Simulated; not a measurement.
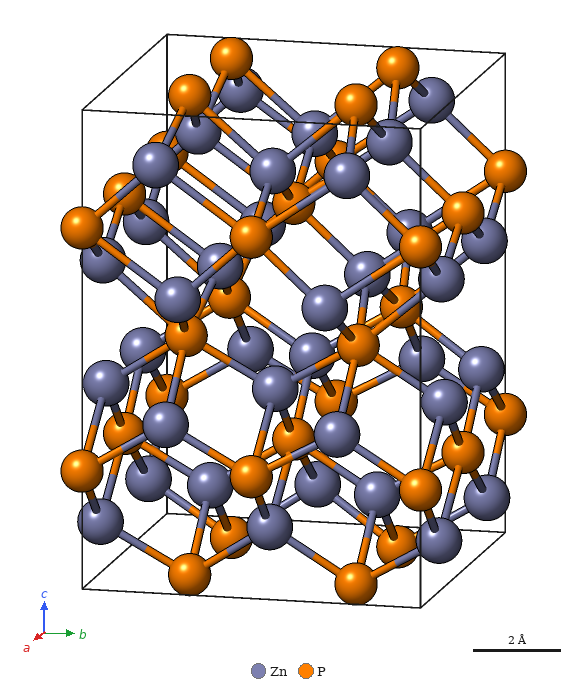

The crystal in a ball-and-stick representation, seen slightly off an axis. Lines trace the edges of the conventional unit cell.

Cell parameters: a = 8.036 Å, b = 8.036 Å, c = 11.320 Å, α = 90.00°, β = 90.00°, γ = 90.00°.

Contacts drawn as bonds: P–Zn up to 2.96 Å (cut-off distances).

The composition is Zn3P2.

> Describe the environment of the Zn atoms.

Each Zn has four P in a distorted tetrahedral arrangement at about 2.3 to 2.8 Å.

> To which atoms is each P bonded?

Six Zn at about 2.3 to 2.8 Å.

> What extended units do the bonds make?

The bonds build a three-dimensional framework.

Source of the structure: a structure listed in the Materials Project. Earlier steps of the study may have refined or changed the cell and positions. It was the input of a calculation with the program.

Run time: the PBE single point behind this (40 atoms in its input) took 26 s of wall time on 4 threads of Arm Neoverse V1, with a peak memory of 3.6 GiB. The host was shared with other jobs. The program was a development build.
